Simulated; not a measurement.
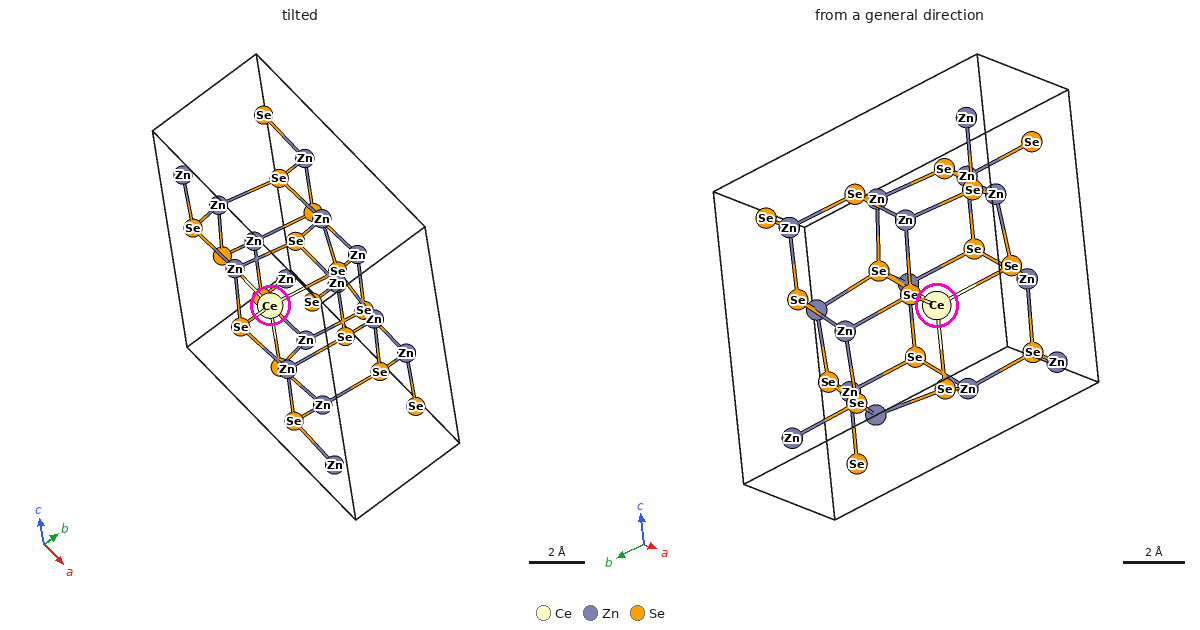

Ball-and-stick drawing of the structure, looking slightly off an axis and from a general direction. The parallelepiped is the supercell. The host is ZnSe, in a cell of 32 sites, and the cell carries a charge of +1. A ring marks the defect's site.

### Describe the defect.

Cerium on a zinc site (a substitutional impurity). It is bonded to four Se in a tetrahedral arrangement at about 2.8 Å.

The atoms were relaxed in the host's cell with DFT PBE+U, scalar-relativistic, plane waves, PAW.

Run time: a run of the PBE+U relaxation behind this (32 atoms in its input) took 2.3 min (wall time) on 8 threads of Arm Neoverse V2, with a peak memory of 7 GiB. The machine was shared with other jobs. The program was a development build.
